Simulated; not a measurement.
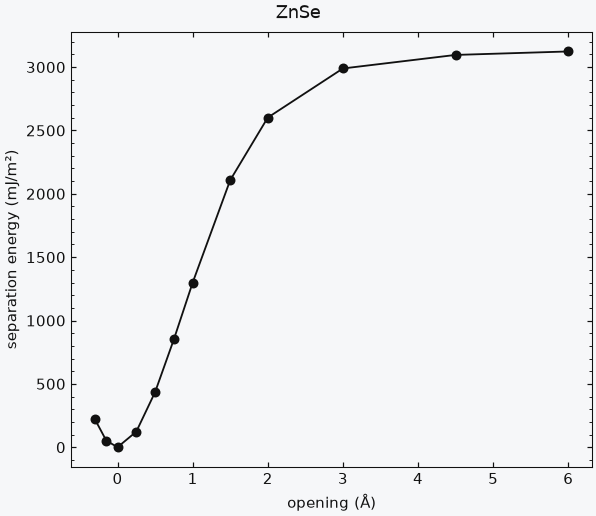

The plot gives the computed separation energy against opening for ZnSe, space group F-43m (No. 216).

The given structure:
```xyz
8
Lattice="-2.8659 -2.8659 0.0000 2.8659 -2.8659 0.0000 0.0000 0.0000 11.4637" Properties=species:S:1:pos:R:3 pbc="T T T"
Zn    0.0000   -2.8659    2.1494
Zn    0.0000    0.0000    5.0154
Zn    0.0000   -2.8659    7.8813
Zn    0.0000    0.0000   10.7472
Se   -1.4330   -1.4330    3.5824
Se    1.4330   -1.4330    6.4483
Se   -1.4330   -1.4330    9.3142
Se    1.4330   -1.4330    0.7165
```

How it was computed, with an electronic-structure code: rigid opening of a crystal across a plane by lengthening cell vector c along the normal, one cut a cell, unrelaxed, by plane-wave density functional theory with PAW datasets, free energies less that of the undisturbed cell; scalar-relativistic. Level: PBE, no spin polarisation.

- wave cutoff: 420 eV
- k mesh: 7×7×3
- occupations: Gaussian
- smearing width: 0.05 eV
- k shift: (0, 0, 0) (mesh steps)
- start: relaxed
- height of the cut: 0 (fraction of cell vector c)

From this curve and the settings, what does the calculation give for the traction and gap on the k mesh at the same points?

The traction goes from −15.14 GPa at opening −0.30 Å to 0.12 GPa at 6.00 Å, not monotonically, with a high of 17.89 GPa at 1.00 Å. The gap on the k mesh is closed at 6 of the 12 points and is largest, 1.188 eV, at −0.30 Å.

```
opening (Å)  traction (GPa)  gap on the k mesh (eV)
      -0.30          -15.14                   1.188
      -0.15           -7.18                   1.171
       0.00           -0.02                   1.154
       0.25            9.28                   0.948
       0.50           15.08                   0.600
       0.75           17.76                   0.126
       1.00           17.89                   0.000
       1.50           13.23                   0.000
       2.00            7.19                   0.000
       3.00            1.65                   0.000
       4.50            0.29                   0.000
       6.00            0.12                   0.000
```

Keep in mind: gap closes along the scan on a mesh chosen for the insulator; odd k mesh can miss points on the zone edge.

Timing: 12 of the runs behind this (PBE single point; inputs of 8 atoms) took 6.2 to 19 s of wall time each (median 12 s), on 2 threads of Intel Xeon 6975P-C (Granite Rapids). Launch command: `dft run input.yaml --threads 2 --pin off --max-ram 5120MiB --backend cpu --events-out ev --progress --plain --runs-dir out`. The hosts were shared with other jobs. The program was a development build.
